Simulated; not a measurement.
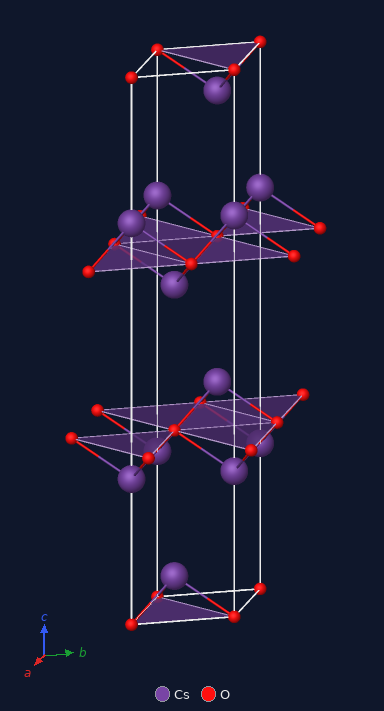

Shown here is a polyhedral view of the crystal, taken slightly off an axis. The lines enclose the conventional unit cell; boundary atoms appear with their images. A few atoms beyond the faces are included.

Cs2O, space group R-3m (No. 166), a = 4.252 Å, b = 4.252 Å, c = 22.592 Å, α = 90.00°, β = 90.00°, γ = 120.00°. It goes back to a structure as deposited in the Crystallography Open Database. Earlier steps of the study may have refined or changed the cell and positions. The program was used for an electronic-structure calculation on it.

This one geometry was computed with an electronic-structure code (DFT, plane waves, PAW) at four levels of theory: PBEsol, r2SCAN, PBE with spin-orbit coupling and PBE.

### How does the band gap change with the level of theory?

PBE with spin-orbit coupling: a gap of 0.54 eV, indirect; PBEsol: a gap of 0.54 eV, indirect; PBE: a gap of 0.54 eV, indirect; r2SCAN: a gap of 0.78 eV, indirect.

### Collect the results in a table.

| level | cutoff (eV) | k-mesh of the run's cell | gap (eV) | pressure (GPa) |
| --- | --- | --- | --- | --- |
| PBEsol | 420 | 12×12×12 | 0.54 | -1.3 |
| r2SCAN | 500 | 12×12×12 | 0.78 | -0.7 |
| PBE with spin-orbit coupling | 420 | 12×12×12 | 0.54 | 0.0 |
| PBE | 420 | 12×12×12 | 0.54 | 0.0 |

Gaps are taken on the k-mesh, the band path or extra points of each run.

Wall times with 3 atoms in the input: PBEsol single point, 42 s; r2SCAN single point, 88 s; PBE single point, 1.8 min; PBE single point with spin-orbit coupling, 1.9 min. They ran on one thread of Intel Xeon Platinum 8488C (Sapphire Rapids), where recorded. This isn't a like-for-like benchmark. Some hosts were shared, and the program was a development build.
